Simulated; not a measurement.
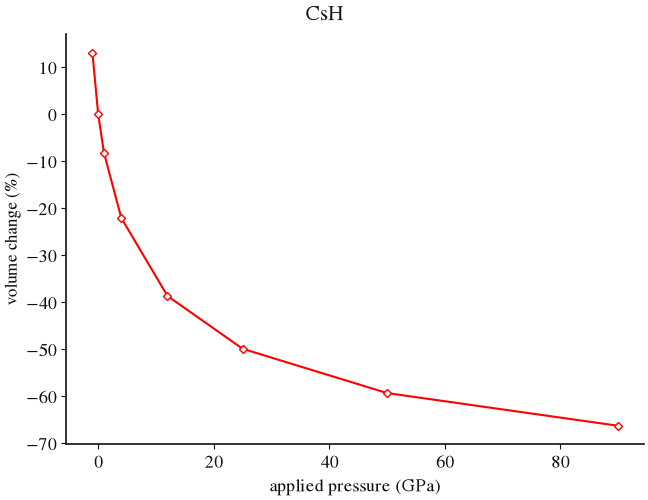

The picture above shows the volume change against applied pressure for CsH, space group Fm-3m (No. 225).

Starting cell:
```
Cs H
1.0
     0.00000    3.12520    3.12520
     3.12520    0.00000    3.12520
     3.12520    3.12520    0.00000
Cs H
1 1
Direct
  0.00000 0.00000 0.00000
  0.50000 0.50000 0.50000
```

Method: volume, enthalpy and cell of a crystal along a series of hydrostatic pressures at zero temperature, keeping its symmetry; changes are against the given cell; the k mesh follows the cell and the gap; plane waves with PAW datasets, Γ-centred k mesh; energies extrapolated to zero smearing. Level: PBEsol, no spin polarisation.

- wave cutoff: 420 eV
- occupations: Gaussian
- k mesh at zero pressure: 8×8×8
- smearing width at zero pressure: 0.02 eV

From this curve and the settings, what does the calculation give for the change of a and enthalpy change at the same points?

The change of a falls from 4.20 % at applied pressure −1 GPa to −30.38 % at 90 GPa. The enthalpy change rises from −0.20 eV/atom at applied pressure −1 GPa to 8.00 eV/atom at 90 GPa.

```csv
applied pressure (GPa),change of a (%),enthalpy change (eV/atom)
-1,4.20,-0.20
0,0.00,0.00
1,-2.80,0.18
4,-7.97,0.66
12,-15.03,1.71
25,-20.57,3.07
50,-25.89,5.20
90,-30.38,8.00
```

Note: a crossing between the sampled k points may be missed; far from the equilibrium volume; narrow smearing for a metal.

Run times: 8 timed runs behind this (inputs of 2 atoms) needed 7.9 to 28 s of wall time each (median 10 s), on one thread (processor not recorded). Among them: PBEsol cell relaxation, 10 s. The program was a development build.
